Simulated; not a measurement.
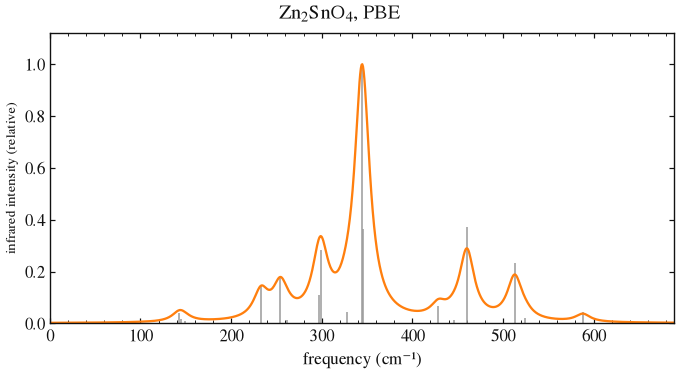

Plotted: infrared spectrum of the zone-centre phonons for Zn₂SnO₄, space group Imma (No. 74). Lines are broadened by Lorentzians of 20 cm⁻¹ full width; the spectrum is scaled to its strongest line. These are zero-field (TO) frequencies; inactive modes don't show.

The given structure:
```xyz
14
Lattice="-3.0433 3.1572 4.4002 3.0433 -3.1572 4.4002 3.0433 3.1572 -4.4002" Properties=species:S:1:pos:R:3 pbc="T T T"
Zn    0.0000    1.5786    1.2489
Zn    3.0433    1.5786    3.1514
Zn    1.5216   -1.5786    2.2001
Zn    1.5216    1.5786   -2.2001
Sn    0.0000    0.0000    4.4002
Sn    3.0433    0.0000    0.0000
O     0.0000    0.1090    6.4631
O     3.0433   -0.1090    2.0629
O    -1.4211    1.5786    4.4053
O     1.4211    1.5786    4.4053
O     1.6222    1.5786   -0.0051
O     4.4644    1.5786   -0.0051
O     0.0000    3.2662    2.3374
O     3.0433    3.0482   -2.0629
```

Method: infrared-active and silent optical phonons at the zone centre of an insulator with atoms at rest in the given cell, intensity summed over the level, zero macroscopic field, imaginary frequencies are negative; PAW. Level: PBE, no spin polarisation.

```
    setting   value
wave cutoff  420 eV
     k mesh   6×6×6
occupations   fixed
   pressure   0 GPa
```

Q: Which are the strongest infrared lines?

A: The strongest infrared line is at 344.2 cm⁻¹, followed by 460.2 (37 % of it), 345.8 (36 % of it) and 299.3 (28 % of it).

Run time: the PBE phonon run behind this took 20 min of wall time on 4 threads of Intel Xeon at 2.7 GHz, with a peak memory of 6 GiB. The command was `dft run input.yaml --threads 4 --pin off --max-ram 12288MiB --backend cpu --events-out ev --progress --plain --runs-dir out`. The host was shared, so the time is rough. The program was a development build.
